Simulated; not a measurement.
System: CuO, space group Cc (No. 9).

Structure:
```cif
data_structure
_symmetry_space_group_name_H-M 'P 1'
_symmetry_Int_Tables_number 1
_cell_length_a 2.9040
_cell_length_b 2.9040
_cell_length_c 5.1321
_cell_angle_alpha 97.781
_cell_angle_beta 97.781
_cell_angle_gamma 72.316
_cell_volume 40.65
loop_
_atom_site_label
_atom_site_type_symbol
_atom_site_fract_x
_atom_site_fract_y
_atom_site_fract_z
_atom_site_occupancy
Cu1 Cu 0.49680 0.00320 0.50000 1
Cu2 Cu 0.00320 0.49680 0.00000 1
O1 O 0.40560 0.57140 0.75370 1
O2 O 0.57140 0.40560 0.25370 1
```

Method: all-electron LAPW DFT, no spin polarisation; energies at scaled volumes of the given cell, shape and fractions fixed, counted from the fit's minimum, third-order Birch-Murnaghan fit. Level: PBEsol.

- k mesh: 10×10×5
- occupations: Fermi–Dirac
- smearing width: 0.05 eV
- potentials: all electron LAPW, scalar relativistic
- program settings: basis error eV/atom 0.002

What does the calculation give for the energy and pressure against volume? The volume takes the values 9.55, 9.76, 9.96, 10.16, 10.37, 10.57, 10.77 Å³/atom.

A third-order Birch–Murnaghan fit gives V0 = 10.01 Å³/atom, B0 = 186 GPa and B′ = 4.7. The energy is 13.11 meV/atom at volume 9.55 Å³/atom and 29.35 meV/atom at 10.77 Å³/atom; the lowest computed point is at volume 9.96 Å³/atom (0.14 meV/atom), in a single well. The pressure falls from 9.64 GPa at volume 9.55 Å³/atom to −11.48 GPa at 10.77 Å³/atom, and changes sign near 10.01 Å³/atom.

```tsv
volume (Å³/atom)	energy (meV/atom)	pressure (GPa)
9.55	13.11	9.64
9.76	3.87	5.03
9.96	0.14	0.93
10.16	1.33	-2.73
10.37	6.91	-5.99
10.57	16.39	-8.89
10.77	29.35	-11.48
```

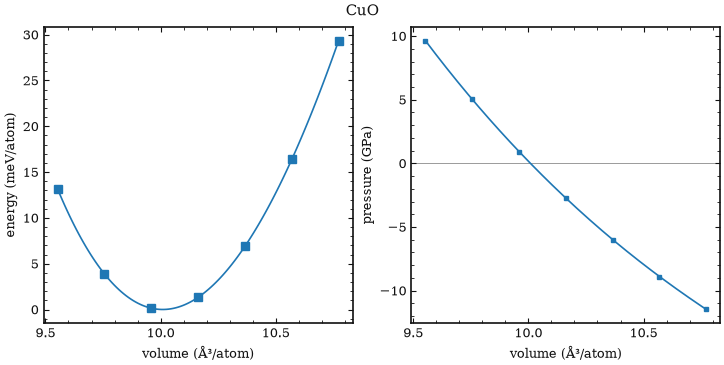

Caveats: the atomic fractions, and in a volume scan the shape, are frozen while scaling, which makes layered, chain and framework solids too stiff.

The PBEsol equation of state behind this (4 atoms in its input) took 13 min (wall time) on 2 threads of AMD EPYC 7R43 (Zen 3). The host was shared, so the time is rough. The program was a development build.
